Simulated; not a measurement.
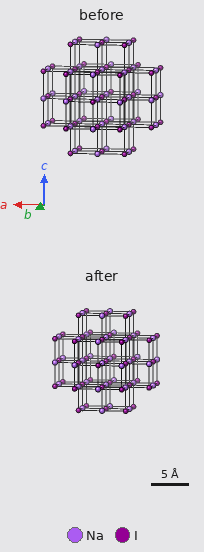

The structure of a crystal of NaI (a generated structure, set up in Fm-3m) before (top) and after (bottom) a relaxation, at one scale.

A ball-and-stick model of the conventional cell (4 times the calculation's cell), seen from a free direction. Lengths and directions refer to the drawn axes.

Case: Tl → Na on all its sites, cell and atoms relaxed.

All numbers below come from DFT r2SCAN, scalar-relativistic, plane waves, PAW. Settings: plane-wave cutoff 500 eV; k-point mesh 6 × 6 × 6; occupations gaussian; smearing width 0.02 eV; no spin polarisation; cell and atoms relaxed; force threshold 0.01 eV/Å; at most 60 steps.

Describe what moved and what it gained.

The energy falls by 207 meV per atom in 3 accepted moves (4 points after the start). All forces vanish by symmetry, so only the cell relaxes. The pressure goes from −2.66 to 0.06 GPa. At 1 point the geometry stayed and the basis and grid were re-selected for the new cell (energy shift of 0.6 meV per atom at most each time). The atoms keep their places relative to the cell (all moves are under 0.005 Å). Cell: a = b = c 7.400 → 6.454 Å (−12.8 %). Volume −33.6 %. Some distances before and after: I–Na 3.700 → 3.227 Å. The space group stays Fm-3m (No. 225). The run took of the order of 27 core-seconds on a shared host.
